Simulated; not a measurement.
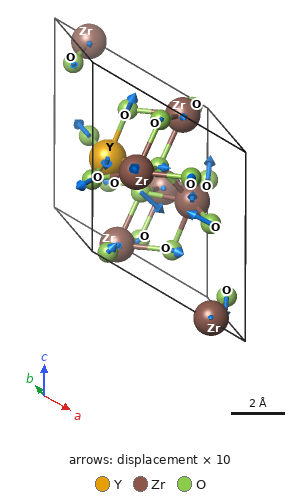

This is a relaxation of a defect cell of composition YZr$_{7}$O$_{16}$. The starting structure is drawn; blue arrows show the displacements, 10 times their true length.

A ball-and-stick model of the cell of the calculation, seen slightly off an axis.

Computed with DFT PBE, scalar-relativistic, plane waves, PAW. Settings: plane-wave cutoff 420 eV; k-point mesh 2 × 2 × 2; occupations gaussian; smearing width 0.02 eV; mesh shifted by (0.5, 0.5, 0.5); collinear spin; atoms relaxed in a fixed cell; force threshold 0.03 eV/Å; at most 40 steps.

Q: Atoms of which element are displaced furthest, and by how much?

A: Oxygen: up to 0.13 Å, against 0.07 Å for zirconium.

Q: Describe the change and its energy.

A: Over 5 accepted moves (6 points after the start) the energy falls by 0.779 eV per cell of the calculation. The largest force component goes from 2.1 to 0.015 eV/Å. 1 step only repeated the SCF at the same geometry. An O atom moves most: 0.13 Å roughly along [3 2 −1]. By element the largest moves are O 0.13 Å, Zr 0.07 Å, Y 0.06 Å. The cell doesn't change. Among the contacts that change: O–Y 2.058 → 2.196 Å, O–Y 2.167 → 2.297 Å, O–Y 2.083 → 2.188 Å, O–Zr 2.299 → 2.207 Å. Among the angles between lasting bonds that change: Zr–O–Zr 145.8° → 151.7°, Zr–O–Zr 132.6° → 138.3°, Y–O–Zr 106.7° → 102.7°.

Limits of the set-up: the k-point mesh may be coarse for a cell with partly filled bands; the periodic images lie only 6.8 Å apart, so the values are limited by the cell's size.

The PBE relaxation behind this (24 atoms in its input) needed 1.7 min (wall time) on 8 threads of Arm Neoverse V1, with a peak memory of 1.5 GiB. Command: `dft run input.yaml --threads 8 --pin off --max-ram 16384MiB --backend cpu --events-out ev --progress --plain --runs-dir out`. The host was shared, and the program was a development build.
